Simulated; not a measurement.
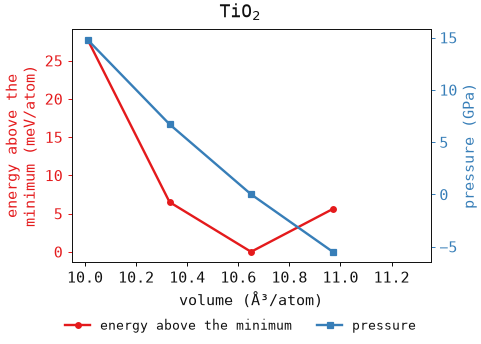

The picture above shows the energy above the minimum and pressure against volume for TiO₂, space group P4_2/mnm (No. 136).

Cell as given: a = 4.643 Å, b = 4.643 Å, c = 2.964 Å, α = 90.00°, β = 90.00°, γ = 90.00°; 6 atoms.

Computed with an electronic-structure code: third-order Birch-Murnaghan fit to density functional energies at scaled volumes of the given relaxed cell, shape and atoms relaxed at each volume (as far as symmetry leaves them free); energies count from the fitted minimum; plane waves with PAW datasets, Γ-centred k mesh. Level: PBE, no spin polarisation.

wave cutoff 420 eV; k mesh 6×6×10; occupations Gaussian; smearing width 0.02 eV.

The point at volume 11.289 Å³/atom is left out of the plot. What does the calculation give there?

```json
{"volume (Å³/atom)": "11.289", "energy above the minimum (meV/atom)": "21.1", "pressure (GPa)": "-9.90"}
```

Wall times with 6 atoms in the input, where recorded: PBE fixed-volume relaxation (4 runs), 20 to 31 s each; PBE cell relaxation, 44 s. They ran on one thread of Arm Neoverse V2. Each time covers all that its run computed. The hosts were shared, so the times are rough. The program was a development build.
